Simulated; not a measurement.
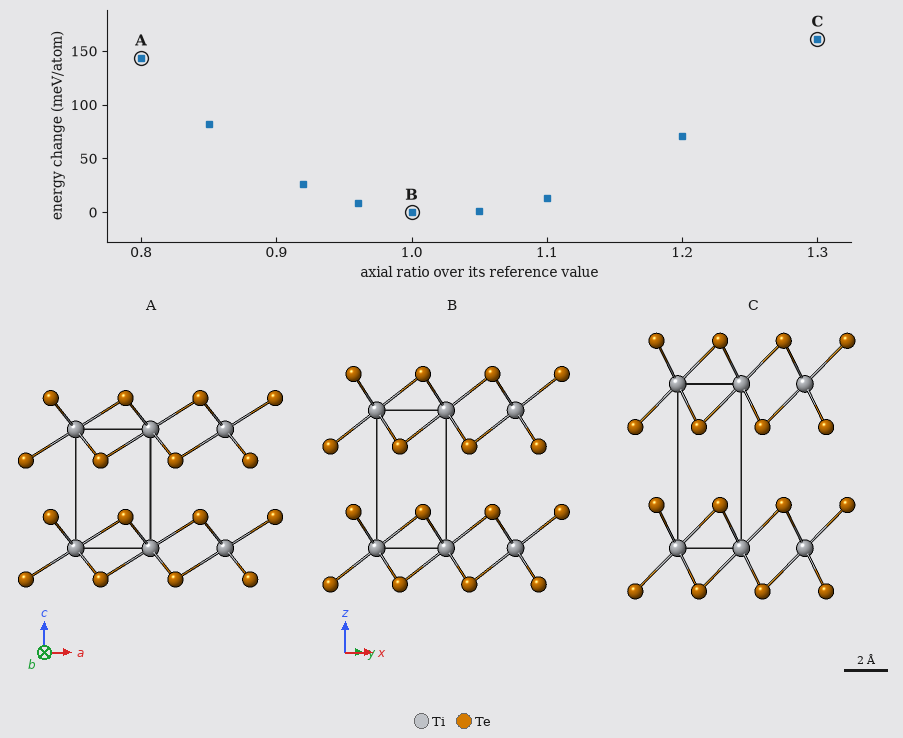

Energy scan for a crystal of TiTe2 (P-3m1), in which the ratio of the cell's length along z to its lengths across, counted as 1 for the reference, is changed at fixed volume (a c/a path), with the atoms kept at their fractional coordinates. x, y and z are the Cartesian axes of the input. The lettered frames are marked on the plot. The picture is a ball-and-stick view of the cell of the calculation, repeated 2 × 1 × 1 with one cell outlined, seen along the b axis.

All numbers below come from DFT PBE, scalar-relativistic, plane waves, PAW. Settings: plane-wave cutoff 420 eV; k-point mesh 18 × 18 × 8; occupations gaussian; smearing width 0.15 eV; no spin polarisation. Energies (free energies at the smearing named) are counted from the cell as listed in its source, which wasn't relaxed.

Describe the profile.

Answer. The lowest computed point lies at the relative ratio 1.00 (0.0 meV/atom). At the ends of the scan the energy is 143.6 meV/atom (0.80) and 161.0 meV/atom (1.30). The unrelaxed reference is under a pressure of 0.9 GPa. The distortion keeps the space group P-3m1. At the relative ratio 1.30 the cell of the drawing goes a 3.777 → 3.461 Å, b 3.777 → 3.461 Å, c 6.498 → 7.740 Å.

The computed points:

| axial ratio over its reference value | energy change (meV/atom) |
| --- | --- |
| 0.80 | 143.6 |
| 0.85 | 82.2 |
| 0.92 | 26.0 |
| 0.96 | 8.6 |
| 1.00 | 0.0 |
| 1.05 | 1.0 |
| 1.10 | 13.7 |
| 1.20 | 71.1 |
| 1.30 | 161.0 |

Limits of the set-up: without a dispersion correction the spacing of layers or molecules that only dispersion holds together is unreliable.

Cost: 9 of the runs behind this (PBE single point; inputs of 3 atoms) took 22 to 24 s of wall time each (median 23 s), on one thread of Arm Neoverse V2. Launch command: `dft run input.yaml --threads 1 --pin off --max-ram 2560MiB --backend cpu --events-out ev --progress --plain --runs-dir out`. The hosts were shared, and the program was a development build.
